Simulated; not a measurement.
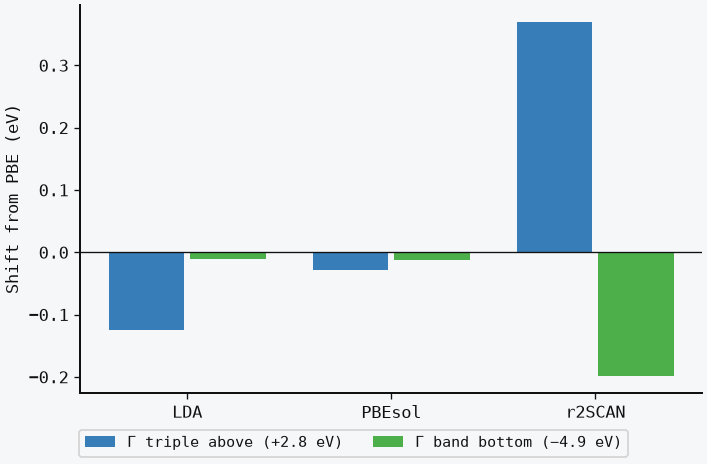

Levels near the Fermi level of bcc Yb, space group Im-3m (No. 229), 1 atom in the primitive cell (cubic a = 4.303 Å), a metal, by four methods on one cell, as shifts from PBE. Each level is counted from the Fermi level of its run and named by k point, degeneracy (spin aside) and side; the legend gives its PBE energy; the band bottom is the lowest valence level above the core-like shells.

Which method departs most from PBE, and how?

r2SCAN: it moves Γ triple above by +0.37 eV and Γ band bottom by −0.20 eV. At these levels the other methods stay within 0.12 eV of PBE.

How does the occupied bandwidth compare?

The Fermi level lies 4.94 eV (LDA), 4.93 eV (PBE), 4.94 eV (PBEsol) and 5.12 eV (r2SCAN) above the band bottom.

| method | Γ triple above (eV) | Γ band bottom (eV) |
| --- | --- | --- |
| LDA | 2.70 | −4.94 |
| PBE | 2.83 | −4.93 |
| PBEsol | 2.80 | −4.94 |
| r2SCAN | 3.19 | −5.12 |

Settings. LDA: all-electron LAPW, 9×9×9 k mesh, Fermi-Dirac smearing of 0.05 eV. PBE: all-electron LAPW, 9×9×9 k mesh, Fermi-Dirac smearing of 0.05 eV. PBEsol: all-electron LAPW, 9×9×9 k mesh, Fermi-Dirac smearing of 0.05 eV. r2SCAN: all-electron LAPW, 9×9×9 k mesh, Fermi-Dirac smearing of 0.05 eV. No run carries moments or holds spin-orbit coupling.

Spin-orbit coupling is left out, which matters for Yb. Semilocal functionals put the filled 4f levels of Yb too high. This isn't the form of Yb at room conditions, which is fcc. The Fermi levels are those of this mesh and smearing.

Wall-clock times: PBE single point, 12 s; PBEsol band structure, 13 s; LDA band structure, 13 s; r2SCAN band structure, 37 s. They ran on 2 threads of Arm Neoverse V2. Launch command of the longest: `dft run input.yaml --threads 2 --pin off --max-ram 6144MiB --backend cpu --events-out ev --progress --plain --runs-dir out`. This isn't a like-for-like benchmark. The hosts were shared, so the times are rough. The program was a development build.
